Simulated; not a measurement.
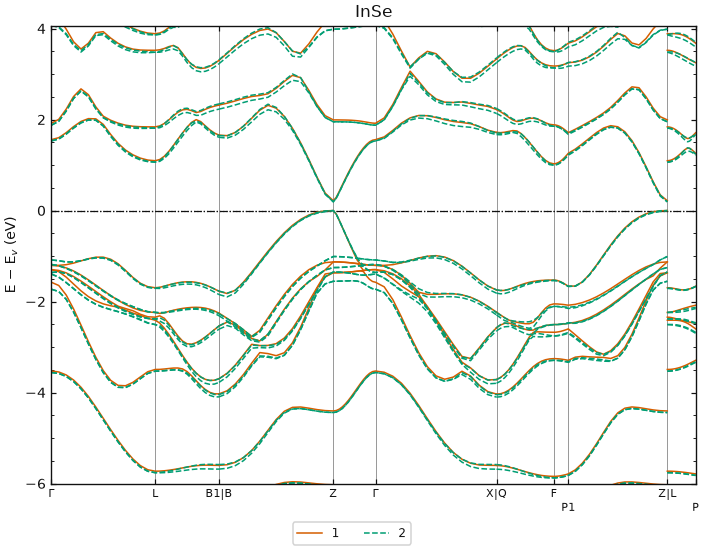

Band structures of InSe, space group R3m, 4 atoms in the primitive cell (a = 4.000 Å, c = 25.320 Å (hexagonal axes)), by two methods on the same cell. Each is counted from its own valence-band top.

**Which curve is which? The methods: LDA+SOC, LDA.**

1 is LDA; 2 is LDA+SOC. LDA gives a gap of 0.22 eV along the path and LDA+SOC gives a gap of 0.19 eV along the path. Spin-orbit coupling splits levels that are degenerate without it.

Settings. LDA: built-in PAW, no spin polarisation, no spin-orbit coupling, 8×8×8 k mesh, 420 eV cutoff, Fermi-Dirac smearing of 0.05 eV. LDA+SOC: built-in PAW, spin-orbit coupling, no magnetisation, 8×8×8 k mesh, 420 eV cutoff, Fermi-Dirac smearing of 0.05 eV.

In reduced coordinates of the cell that was run, L is (0.5, 0, 0), B1 is (0.5, 0.179, −0.179), B is (0.821, 0.5, 0.179), Z is (0.5, 0.5, 0.5), X is (0.34, 0, −0.34), Q is (0.66, 0.34, 0), F is (0.5, 0.5, 0), P1 is (0.66, 0.66, 0.179) and P is (0.821, 0.34, 0.34). The PAW data sets were made with another functional. LDA, GGA and most meta-GGA functionals understate gaps.

Wall-clock times with 4 atoms in the input: LDA band structure, 49 s on 2 threads of Intel Xeon at 2.5 GHz (Skylake/Cascade Lake); LDA band structure with spin-orbit coupling, 4 min on 2 threads of Arm Neoverse V1. The times give a sense of scale, and aren't a controlled comparison. The hosts were shared, and the program was a development build.
